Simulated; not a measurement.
# LiB (P6_3/mmc): equation of state with a fit from a Python script

Wanted for LiB (P6_3/mmc): an equation of state with a fit.

Computed with the Python package of the program. Level of theory: DFT PBEsol, plane waves, PAW.

**1. Starting point**

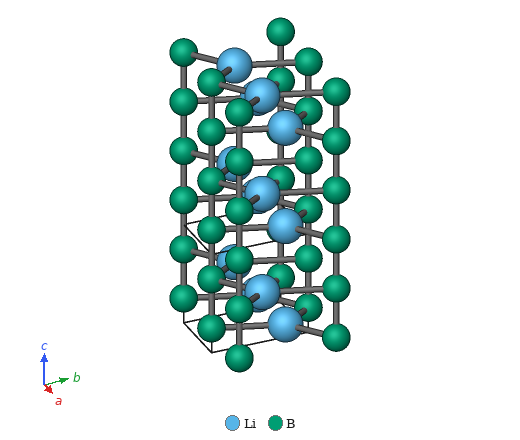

The structure that the script starts from, seen slightly off an axis (lithium blue, boron teal). 2×1×3 cells are drawn. Atoms on cell faces are repeated.

No structure file is read: the coordinates are typed or built in the script.

**2. Script**

File lib.py:

```python
import logging
import sys

import dft as az
import numpy as np
from scipy.optimize import curve_fit

logging.basicConfig(stream=sys.stdout, format="%(levelname)s:%(name)s:%(message)s")
logger = logging.getLogger("run")
logger.setLevel(logging.INFO)

vectors0 = np.array([
    [4.009704, 0.0, 0.0],
    [-2.004852, 3.472505, 0.0],
    [0.0, 0.0, 3.09538],
])
sites = [
    ("Li", (1 / 3, 2 / 3, 0.25)),
    ("Li", (2 / 3, 1 / 3, 0.75)),
    ("B", (0.0, 0.0, 0.25)),
    ("B", (0.0, 0.0, 0.75)),
]


def make_crystal(cell):
    crystal = az.Crystal(lattice=az.Lattice.of(cell))
    for symbol, position in sites:
        crystal = crystal.atom(symbol, position)
    return crystal

def vinet(v, e0, v0, b0, b1):
    eta = (v / v0) ** (1 / 3)
    return e0 + 2 * b0 * v0 / (b1 - 1) ** 2 * (2 - (5 + 3 * b1 * (eta - 1) - 3 * eta) * np.exp(-1.5 * (b1 - 1) * (eta - 1)))


def main() -> None:
    volumes, energies = [], []
    for scale in np.linspace(0.95, 1.07, 5):
        cell = vectors0 * scale ** (1 / 3)
        base = make_crystal(cell).calculation()
        base = base.basis(470, density_ratio=6).occupations(az.OccupationsMethod.METHFESSEL_PAXTON, width=0.1)
        base = base.scf(max_iterations=150).functional("pbesol")
        base = base.mixing("broyden")
        base = base.kpoints(7, 7, 7)
        rep = base.run(threads=1, pin="off").report
        volumes.append(abs(np.linalg.det(cell)) / len(sites))
        energies.append(rep["free_energy_ev"] / len(sites))
        logger.info(f"V = {volumes[-1]:8.4f} A^3/atom  F = {energies[-1]:.5f} eV/atom")

    guess = (min(energies), volumes[int(np.argmin(energies))], 0.5, 4.5)
    (e0, v0, b0, b1), _ = curve_fit(vinet, np.array(volumes), np.array(energies), p0=guess, maxfev=20000)
    logger.info(f"Vinet fit: V0 = {v0:.4f} A^3/atom, B0 = {160.21766 * b0:.1f} GPa, B1 = {b1:.2f}")
    print("largest residual", round(1000 * float(np.abs(vinet(np.array(volumes), e0, v0, b0, b1) - energies).max()), 3), "meV/atom")


if __name__ == "__main__":
    main()
```

**3. What the engine is handed**

The package turns the script's settings into the engine's input (first run):

```yaml
crystal:
  lattice:
    - [3.9417297836096923, 0.0, 0.0]
    - [-1.9708648918048461, 3.413637610714799, 0.0]
    - [0.0, 0.0, 3.04290579493892]
  atoms:
    - { symbol: Li, position: [0.3333333333333333, 0.6666666666666666, 0.25] }
    - { symbol: Li, position: [0.6666666666666666, 0.3333333333333333, 0.75] }
    - { symbol: B, position: [0.0, 0.0, 0.25] }
    - { symbol: B, position: [0.0, 0.0, 0.75] }
basis:
  ecutwfc: 470.0
  ecutrho_ratio: 6
kpoints:
  mp_grid:
    grid: [7, 7, 7]
hamiltonian:
  xc: pbesol
scf:
  max_iter: 150
  mixing:
    algorithm: broyden
  occupations:
    method: methfessel_paxton
    width: 0.1
```

**4. Running it**

Launch:

```sh
> python lib.py
```

Standard output:

```text
INFO:run:V =  10.2361 A^3/atom  F = -177.94626 eV/atom
INFO:run:V =  10.5593 A^3/atom  F = -177.95299 eV/atom
INFO:run:V =  10.8825 A^3/atom  F = -177.95421 eV/atom
INFO:run:V =  11.2058 A^3/atom  F = -177.95057 eV/atom
INFO:run:V =  11.5290 A^3/atom  F = -177.94266 eV/atom
INFO:run:Vinet fit: V0 = 10.7962 A^3/atom, B0 = 83.0 GPa, B1 = 3.31
largest residual 0.0 meV/atom
```

Run time: 2.7 s. Hardware: 1 thread of Intel Xeon 6975P-C (Granite Rapids), shared host; peak memory 0.43 GiB.

**5. What changed from run to run**

The engine's inputs for some of the other runs:

Run 2, against run 1:

```diff
@@ -3,3 +3,3 @@
-    - [3.9417297836096923, 0.0, 0.0]
-    - [-1.9708648918048461, 3.413637610714799, 0.0]
-    - [0.0, 0.0, 3.04290579493892]
+    - [3.9827924240379073, 0.0, 0.0]
+    - [-1.9913962120189537, 3.4491988950889523, 0.0]
+    - [0.0, 0.0, 3.0746050116214207]
```

Run 3, against run 1:

```diff
@@ -3,3 +3,3 @@
-    - [3.9417297836096923, 0.0, 0.0]
-    - [-1.9708648918048461, 3.413637610714799, 0.0]
-    - [0.0, 0.0, 3.04290579493892]
+    - [4.023025373607849, 0.0, 0.0]
+    - [-2.0115126868039246, 3.484041646211322, 0.0]
+    - [0.0, 0.0, 3.105663730030512]
```

Run 5, against run 1:

```diff
@@ -3,3 +3,3 @@
-    - [3.9417297836096923, 0.0, 0.0]
-    - [-1.9708648918048461, 3.413637610714799, 0.0]
-    - [0.0, 0.0, 3.04290579493892]
+    - [4.101161826796339, 0.0, 0.0]
+    - [-2.0505809133981696, 3.5517097893907934, 0.0]
+    - [0.0, 0.0, 3.165982899343406]
```

**6. Run by run**

The 5 runs, in the order started:

```
run  volume (Å³/atom)  energy from run 3 (meV/atom)  SCF cycles  CPU time (s)
  1            10.236                          7.95           6          0.44
  2            10.559                          1.21           5          0.34
  3            10.883                          0.00           5          0.43
  4            11.206                          3.64           5          0.38
  5            11.529                         11.55           5          0.39
```

Energies are free energies F = E - TS of the smeared occupations. 

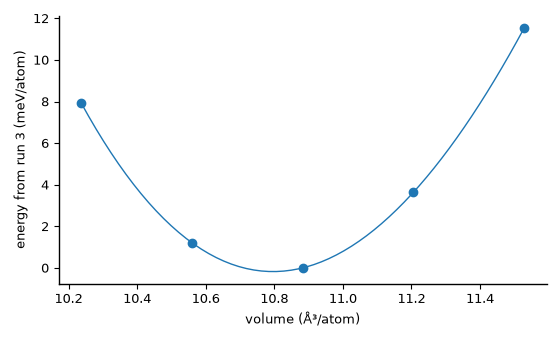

Energy against volume; the line is a third-order Birch-Murnaghan fit.

**7. Outcome**

| quantity | value |
| --- | --- |
| runs compared | 5 |
| range of energy | 11.55 meV/atom |
| lowest point, volume (Å³/atom) | 10.883 |
| equilibrium volume (fit) | 10.80 Å³/atom |
| bulk modulus (fit) | 83 GPa |

What this shows: A third-order Birch-Murnaghan fit through the 5 points has its minimum at 10.80 Å³ an atom, 0.2 % above the typed cell, with a bulk modulus of 83 GPa and dB/dP = 3.3. From that minimum the energy rises by 8.1 meV an atom on the compressed side and 11.7 meV on the expanded side. Shape and fractional positions are held along the curve, so the bulk modulus is an upper value where they are free to relax. For a metal this k-point mesh is coarse: on a finer one energies can move by several to tens of meV an atom and pressures by half a GPa or more, differences at one mesh by less. This cell is a computed structure, which may not be the phase found in nature.
